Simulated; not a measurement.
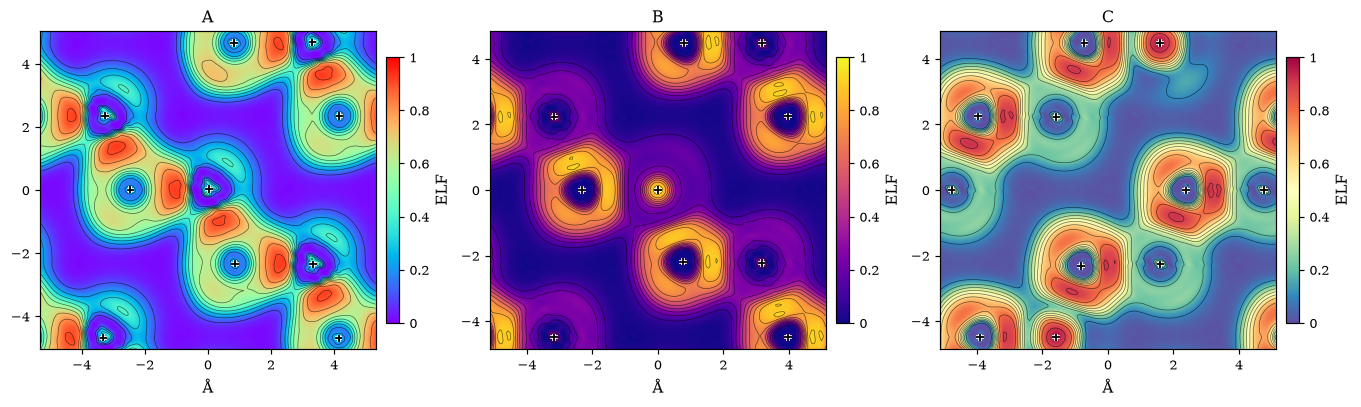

The electron localisation function of 3 systems, each on a plane through atoms (crosses mark nuclei in the plane).

Level of theory: DFT PBE, scalar-relativistic, plane waves, PAW.

System 1: Al$_{15}$As$_{16}$ (cell with a defect), the (100) plane of the calculation cell. Spin-polarised.

```
Al As
1.0
    -5.72791    5.72791   -5.72791
    -5.72791   -5.72791    5.72791
     5.72791    5.72791    5.72791
Al As
15 16
Direct
  0.50127 0.99784 0.50000
  0.50127 0.75000 0.74784
  0.25000 0.25000 0.50000
  0.24657 0.99873 0.74873
  0.25000 0.75000 0.00000
  0.99784 0.50127 0.50000
  0.99873 0.24657 0.74873
  0.99873 0.99873 0.99657
  0.99784 0.75000 0.25127
  0.75000 0.50127 0.74784
  0.75000 0.25000 0.00000
  0.75000 0.99784 0.25127
  0.50216 0.50216 0.00343
  0.50216 0.25343 0.25216
  0.25343 0.50216 0.25216
  0.99430 0.99430 0.74430
  0.75000 0.25000 0.74924
  0.75000 0.99924 0.00000
  0.50076 0.50076 0.75077
  0.49923 0.25000 0.00000
  0.50076 0.00077 0.25076
  0.25000 0.75000 0.74924
  0.25000 0.49923 0.00000
  0.25000 0.25000 0.24923
  0.25000 0.99924 0.50000
  0.99924 0.75000 0.00000
  0.00077 0.50076 0.25076
  0.99924 0.25000 0.50000
  0.75000 0.75000 0.25570
  0.75000 0.50570 0.50000
  0.50570 0.75000 0.50000
```

System 2: Ga$_{15}$CuP$_{16}$ (cell charge +1, with a compensating background) (cell with a defect), the (100) plane of the calculation cell. Spin-polarised.

```yaml
crystal:
  lattice:
    - [5.50512, 5.50512, -5.50512]
    - [-5.50512, -5.50512, -5.50512]
    - [-5.50512, 5.50512, 5.50512]
  atoms:
    - { symbol: Cu, position: [0.25000, 0.50000, 0.25000] }
    - { symbol: Ga, position: [0.49945, 0.25167, 0.25000] }
    - { symbol: Ga, position: [0.75000, 0.00000, 0.25000] }
    - { symbol: Ga, position: [0.75000, 0.50000, 0.75000] }
    - { symbol: Ga, position: [0.00167, 0.50000, 0.49945] }
    - { symbol: Ga, position: [0.25000, 0.25167, 0.49945] }
    - { symbol: Ga, position: [0.49833, 0.99778, 0.49833] }
    - { symbol: Ga, position: [0.74778, 0.74833, 0.49833] }
    - { symbol: Ga, position: [0.00167, 0.74945, 0.25000] }
    - { symbol: Ga, position: [0.49945, 0.50000, 0.00167] }
    - { symbol: Ga, position: [0.75222, 0.25055, 0.00055] }
    - { symbol: Ga, position: [0.00055, 0.25055, 0.75222] }
    - { symbol: Ga, position: [0.25000, 0.00000, 0.75000] }
    - { symbol: Ga, position: [0.49833, 0.74833, 0.74778] }
    - { symbol: Ga, position: [0.00055, 0.00222, 0.00055] }
    - { symbol: Ga, position: [0.25000, 0.74945, 0.00167] }
    - { symbol: P, position: [0.25000, 0.50000, 0.00715] }
    - { symbol: P, position: [0.50035, 0.25037, 0.00037] }
    - { symbol: P, position: [0.75001, 0.00001, 0.99965] }
    - { symbol: P, position: [0.74999, 0.50000, 0.49963] }
    - { symbol: P, position: [0.00715, 0.50000, 0.25000] }
    - { symbol: P, position: [0.25000, 0.25715, 0.25000] }
    - { symbol: P, position: [0.49963, 0.99999, 0.25000] }
    - { symbol: P, position: [0.74999, 0.74963, 0.25000] }
    - { symbol: P, position: [0.00037, 0.75035, 0.00037] }
    - { symbol: P, position: [0.49963, 0.50000, 0.74999] }
    - { symbol: P, position: [0.75001, 0.24965, 0.75001] }
    - { symbol: P, position: [0.00037, 0.25037, 0.50035] }
    - { symbol: P, position: [0.25000, 0.99999, 0.49963] }
    - { symbol: P, position: [0.49285, 0.74285, 0.49285] }
    - { symbol: P, position: [0.99965, 0.00001, 0.75001] }
    - { symbol: P, position: [0.25000, 0.74963, 0.74999] }
```

System 3: CrGa$_{15}$P$_{16}$ (cell charge +1, with a compensating background) (cell with a defect), the (011̄) plane of the calculation cell. Spin-polarised.

```xyz
32
Lattice="5.5051 5.5051 -5.5051 -5.5051 -5.5051 -5.5051 -5.5051 5.5051 5.5051" Properties=species:S:1:pos:R:3 pbc="T T T"
Cr   -2.7526    0.0000   -2.7526
Ga   -0.0002    2.7523   -2.7762
Ga    2.7526    5.5051   -2.7526
Ga   -2.7526    5.5051   -2.7526
Ga   -5.5049    0.0237   -0.0002
Ga   -2.7762    2.7523   -0.0002
Ga   -5.5049   -0.0237   -5.5049
Ga   -2.7289    2.7523   -5.5049
Ga   -5.5049   -2.7523   -2.7762
Ga   -0.0002    0.0237   -5.5049
Ga   -2.7289    8.2579   -0.0002
Ga   -0.0002    8.2579   -2.7289
Ga   -2.7526    5.5051    2.7526
Ga   -5.5049    2.7523   -2.7289
Ga   -0.0002   10.9866   -0.0002
Ga   -2.7762   -2.7523   -5.5049
P    -1.4186   -1.3340   -4.0866
P     1.3801    1.3820   -4.1346
P    -6.8757    4.1231   -4.1250
P    -1.3706    4.1327   -4.1346
P    -4.0866   -1.3340   -1.4186
P    -1.4186    1.3340   -1.4186
P     1.3706    4.1231   -1.3801
P    -1.3706    1.3820   -6.8852
P    -4.1346   -4.1327   -4.1346
P    -4.1346    4.1327   -1.3706
P    -1.3706    6.8775   -1.3706
P    -4.1346    1.3820    1.3801
P    -1.3801    4.1231    1.3706
P    -4.0866    1.3340   -4.0866
P    -4.1250    4.1231   -6.8757
P    -6.8852    1.3820   -1.3706
```

Q: Match each panel to its system.

A: Panel A is system 1, Al$_{15}$As$_{16}$: the plane holds Al and As. Al–As (2.48 Å): the ELF peaks at about 0.90 between the atoms: a covalent bond. Panel B is system 2, Ga$_{15}$CuP$_{16}$: the plane holds Cu, Ga and P. Cu–P (2.32 Å): the ELF peaks at about 0.90 in the valence shell of P, 0.8 Å from its nucleus, and is about 0.55 at the midpoint. Panel C is system 3, CrGa$_{15}$P$_{16}$: the plane holds Cr, Ga and P. Cr–P (2.31 Å): the ELF peaks at about 0.90 in the valence shell of P, 0.8 Å from its nucleus, and is about 0.70 at the midpoint.

Time and hardware: 3 timed runs behind this (PBE relaxation; inputs of 31 to 32 atoms) took 87 s to 2.4 min of wall time each, on 4 threads of Arm Neoverse V1. Launch command: `dft run input.yaml --threads 4 --pin off --max-ram 6144MiB --backend cpu --events-out ev --progress --plain --runs-dir out`. The hosts were shared, and the program was a development build.
